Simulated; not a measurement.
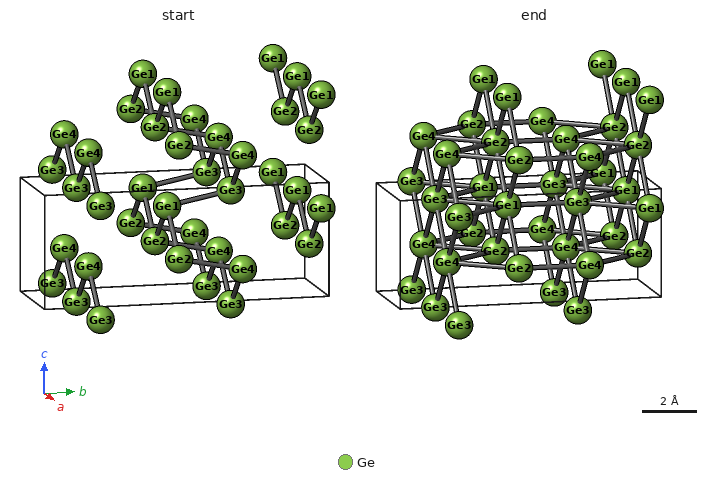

The structure of solid Ge (a generated structure, set up in Cmce) (coarse preliminary run) before (left) and after (right) a relaxation, at one scale.

Style: ball-and-stick. Shown: the conventional cell (2 times the calculation's cell), repeated 2 × 1 × 2 with one cell outlined, slightly off an axis. Lengths and directions refer to the drawn axes.

Case: As → Ge on all its sites, cell and atoms relaxed.

All numbers below come from an electronic-structure code, DFT PBEsol, scalar-relativistic, plane waves, PAW.

Input file:
```yaml
crystal:
  lattice:
    - [1.8736515591, -5.4642347147, 0.0]
    - [1.8736515591, 5.4642347147, 0.0]
    - [0.0, 0.0, 4.3220870608]
  atoms:
    - { symbol: Ge, position: [0.111888215, 0.888111785, 0.9439421198] }
    - { symbol: Ge, position: [0.611888215, 0.388111785, 0.5560578802] }
    - { symbol: Ge, position: [0.888111785, 0.111888215, 0.0560578802] }
    - { symbol: Ge, position: [0.388111785, 0.611888215, 0.4439421198] }
basis:
  ecutwfc: 420
kpoints:
  mp_grid: { grid: [6, 6, 6] }
hamiltonian:
  xc: pbesol
scf:
  occupations: { method: gaussian, width: 0.1 }
output:
  forces: true
  stress: true
  eigenvalues: true
relax:
  adjacent_minimum: "off"
  f_tol: 0.05
  max_steps: 60
  cell: { stress_tol: 0.5 }
```

Run as
```bash
dft run input.yaml --threads 1 --pin off --max-ram 2560MiB --backend cpu --events-out ev --progress --plain --runs-dir out
```

### Describe what moved and what it gained.

The largest moves relative to the cell, 0.33 Å, are those of Ge1, Ge2, Ge3 and Ge4. Ge4 goes along [0 1 2]. Cell: a 3.747 → 3.674 Å (−2.0 %), b 10.928 → 10.038 Å (−8.1 %), c 4.322 → 4.110 Å (−4.9 %). Volume −14.4 %. Near-neighbour distances that change, for instance: Ge1–Ge3 3.586 → 2.948 Å, Ge1–Ge2 3.242 → 2.756 Å, Ge1–Ge2 (another image) 2.514 → 2.756 Å, Ge1–Ge3 (another image) 2.493 → 2.713 Å. Among the angles between lasting bonds that change: Ge2–Ge1–Ge2 96.4° → 83.6°, Ge2–Ge1–Ge3 97.4° → 90.0°. The space group (tolerance 0.01 Å) goes from Cmce (No. 64) to Fmmm (No. 69). The energy falls by 0.791 eV per cell of the calculation in 5 accepted moves (7 points after the start). Largest force component: 0.49 eV/Å at the start, 0.02 eV/Å at the end. The pressure goes from −2.00 to 0.08 GPa. The line search rejected the trial step at point 3 of the run, counted from 0. The SCF was repeated once at an unchanged geometry on a basis and grid sized afresh for the cell, which shifted the energy by 2.5 meV per cell of the calculation at most. Cost: 31 s on 1 thread of Intel(R) Xeon(R) 6975P-C (Granite Rapids), with other jobs on the host, peak memory 0.46 GiB.
